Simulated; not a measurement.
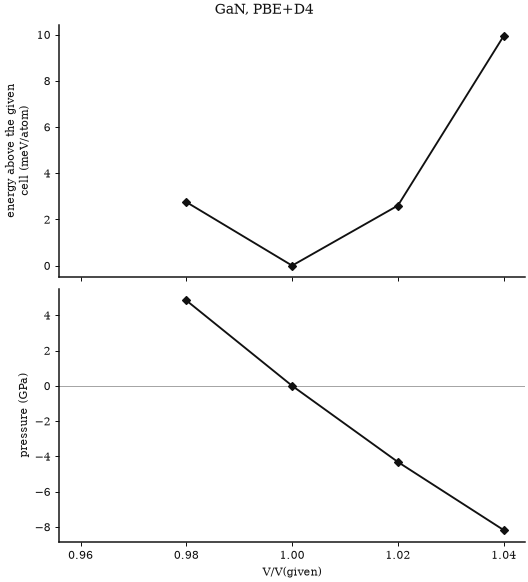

The picture above shows the energy above the given cell and pressure against V/V(given) for GaN, space group Fm-3m (No. 225).

Structure:
```yaml
crystal:
  lattice:
    - [0.00000, 2.11030, 2.11030]
    - [2.11030, 0.00000, 2.11030]
    - [2.11030, 2.11030, 0.00000]
  atoms:
    - { symbol: Ga, position: [0.50000, 0.50000, 0.50000] }
    - { symbol: N, position: [0.00000, 0.00000, 0.00000] }
```

Method: plane-wave density functional theory, PAW datasets, Gaussian smearing 0.05 eV: equation of state, the given zero-pressure cell scaled in volume with shape and atoms relaxed (as far as symmetry leaves them free). Level: PBE with D4, no spin polarisation. The state reached is without moments.

exact exchange fraction 0; fraction rule fixed; exchange screening 0 1/Å; wave cutoff 420 eV; k mesh 10×10×10.

V(given) is 9.40 Å³/atom.

The point at V/V(given) 0.96 is left out of the plot. What does the calculation give there?

```csv
V/V(given),energy above the given cell (meV/atom),pressure (GPa)
0.96,11.55,10.25
```

Cost: 5 of the runs behind this (inputs of 2 atoms) took 0.48 to 1.1 s of wall time each (median 0.52 s), on 4 threads of Arm Neoverse V2. Launch command: `dft run input.yaml --threads 4 --pin off --max-ram 8192MiB --backend cpu --events-out ev --progress --plain --runs-dir out`. The hosts were shared, so the times are rough. The program was a development build.
